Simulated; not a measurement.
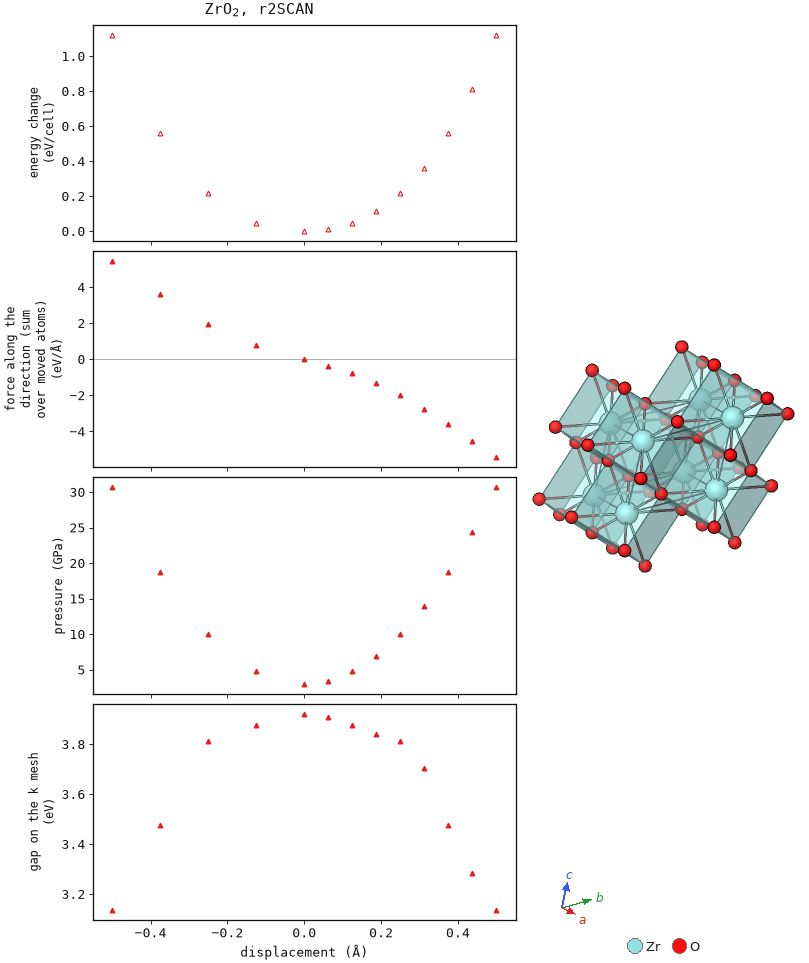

The picture above shows the energy change, force along the direction (sum over moved atoms), pressure and gap on the k mesh against displacement for ZrO₂, space group Fm-3m (No. 225). The cell is drawn beside the plot.

Starting cell:
```yaml
crystal:
  lattice:
    - [0.00000, 2.53500, 2.53500]
    - [2.53500, 0.00000, 2.53500]
    - [2.53500, 2.53500, 0.00000]
  atoms:
    - { symbol: Zr, position: [0.00000, 0.00000, 0.00000] }
    - { symbol: O, position: [0.25000, 0.25000, 0.25000] }
    - { symbol: O, position: [0.75000, 0.75000, 0.75000] }
```

Computed with an electronic-structure code: all atoms of one element of a crystal moved along a line, all else fixed, by plane-wave density functional theory with PAW datasets, free energies less that of the undisturbed cell, pressure positive in compression; scalar-relativistic. Level: r2SCAN, no spin polarisation.

- wave cutoff: 500 eV
- k mesh: 8×8×8
- occupations: Gaussian
- smearing width: 0.05 eV
- k shift: (0, 0, 0) (mesh steps)
- start: as given
- moved element: O
- direction: (0, 0, −1) (Cartesian unit vector)

The points at displacement −0.375, −0.125, 0.25 and 0.5 follow from computed ones by symmetry.

### Is the given structure stable along this path?

Yes: the energy rises on both sides of the starting structure, which is therefore a minimum along this path.

### How does the force along the direction (sum over moved atoms) vary with displacement?

It falls from 5.4 eV/Å at displacement −0.5000 Å to −5.4 eV/Å at 0.5000 Å, and changes sign near 0.00 Å.

Note: reference crystal is not relaxed.

The computed values:

```csv
displacement (Å),energy change (eV/cell),force along the direction (sum over moved atoms) (eV/Å),pressure (GPa),gap on the k mesh (eV)
-0.5000,1.12,5.4,30.7,3.135
-0.3750,0.56,3.6,18.7,3.477
-0.2500,0.22,2.0,10.0,3.813
-0.1250,0.05,0.8,4.8,3.876
0.0000,0.00,0.0,3.0,3.922
0.0625,0.01,-0.4,3.4,3.909
0.1250,0.05,-0.8,4.8,3.876
0.1875,0.11,-1.3,6.9,3.841
0.2500,0.22,-2.0,10.0,3.813
0.3125,0.36,-2.7,14.0,3.706
0.3750,0.56,-3.6,18.7,3.477
0.4375,0.81,-4.5,24.3,3.284
0.5000,1.12,-5.4,30.7,3.135
```

Time and hardware: 8 of the runs behind this (r2SCAN single point; inputs of 3 atoms) took 6.6 to 13 s of wall time each (median 13 s), on one thread of Intel Xeon at 2.5 GHz (Skylake/Cascade Lake), where recorded. Some hosts were shared, and the program was a development build.
